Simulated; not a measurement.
System: FeNiGe, space group P6_3/mmc (No. 194).

Structure:
```yaml
crystal:
  lattice:
    - [4.06887, 0.00000, 0.00000]
    - [-2.03443, 3.52374, 0.00000]
    - [0.00000, 0.00000, 5.08328]
  atoms:
    - { symbol: Fe, position: [0.00000, 0.00000, 0.50000] }
    - { symbol: Fe, position: [0.00000, 0.00000, 0.00000] }
    - { symbol: Ni, position: [0.66667, 0.33333, 0.25000] }
    - { symbol: Ni, position: [0.33333, 0.66667, 0.75000] }
    - { symbol: Ge, position: [0.66667, 0.33333, 0.75000] }
    - { symbol: Ge, position: [0.33333, 0.66667, 0.25000] }
```

How it was computed, with an electronic-structure code: several magnetic starts of one crystal ranked at fixed atoms, signs over the magnetic atoms (u up, d down); plane-wave DFT of a periodic cell. Level: PBE.

cell charge 0 e; exact exchange fraction 0; potentials PAW default; wave cutoff 420 eV; k mesh 12x12x8; occupation rule Gaussian; occupation width 0.1 eV.

Key: 1 = non-magnetic; 2 = ferromagnetic; 3 = parallel large; 4 = antiferromagnetic (signs ud); 5 = parallel small.

Predict the energy above the lowest of each magnetic start.

Among these starts the lowest are no. 2, no. 3 and no. 5, which are equal within what the calculation resolves; the next, no. 4, is 61 meV/atom higher. In rising order: no. 2 (0), no. 3 (0), no. 5 (0), no. 4 (61), no. 1 (102), in meV/atom. The largest site moment, in μB, is 0.000 for no. 1, 2.327 for no. 2, 2.327 for no. 3, 2.025 for no. 4 and 2.327 for no. 5. The final order is non-magnetic for no. 1, ferromagnetic for no. 2, ferromagnetic for no. 3, antiferromagnetic for no. 4 and ferromagnetic for no. 5.

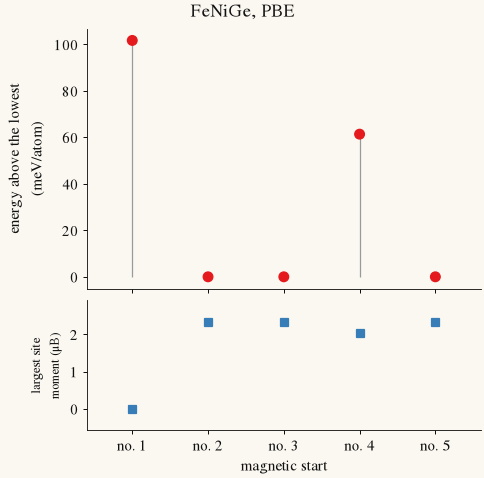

Cost: 5 timed runs behind this (PBE single point; inputs of 6 atoms) took 23 s to 2.1 min of wall time each (median 1.7 min), on 2 threads (processor not recorded). Launch command: `dft run input.yaml --threads 2 --pin off --max-ram 4096MiB --backend cpu --events-out ev --progress --plain --runs-dir out`. The program was a development build.
